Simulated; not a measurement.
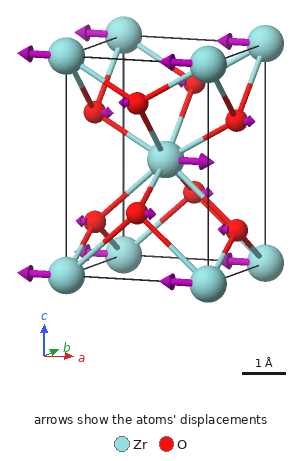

Lattice vibrations of solid ZrO2, space group P4₂/nmc (No. 137), at the zone centre. The optical levels lie at 102 (×2), 136 (×2), 300, 301, 332, 439 (×2), 440 (×2), 598, 643 (×2), 647 cm⁻¹. One mode is drawn. Displacements are drawn as purple arrows; their common scale and sign are arbitrary. Style: ball-and-stick. Shown: the cell of the calculation, slightly off an axis.

Method: DFT r2SCAN, scalar-relativistic, plane waves, PAW. Settings: plane-wave cutoff 500 eV; k-point mesh 6 × 6 × 6; occupations gaussian; smearing width 0.05 eV; no spin polarisation.

Frequencies are those without the non-analytic (LO–TO) term.

Q: To which level does it belong?

A: The level at 136 cm⁻¹. This is the E_g mode (doubly degenerate; one member of the set is drawn), optical level 2 of 10, counted from below, Raman-active by symmetry. All motion is along a; atoms of one kind move against one another, with no net shift of any sublattice; the kinetic energy is shared as Zr 97 %, O 3 %.

Time and hardware: a run of the r2SCAN phonon calculation behind this took 75 s of wall time on 2 threads of virtual AMD Turin (Zen 5), with a peak memory of 0.91 GiB. The host was shared with other jobs. The program was a development build.
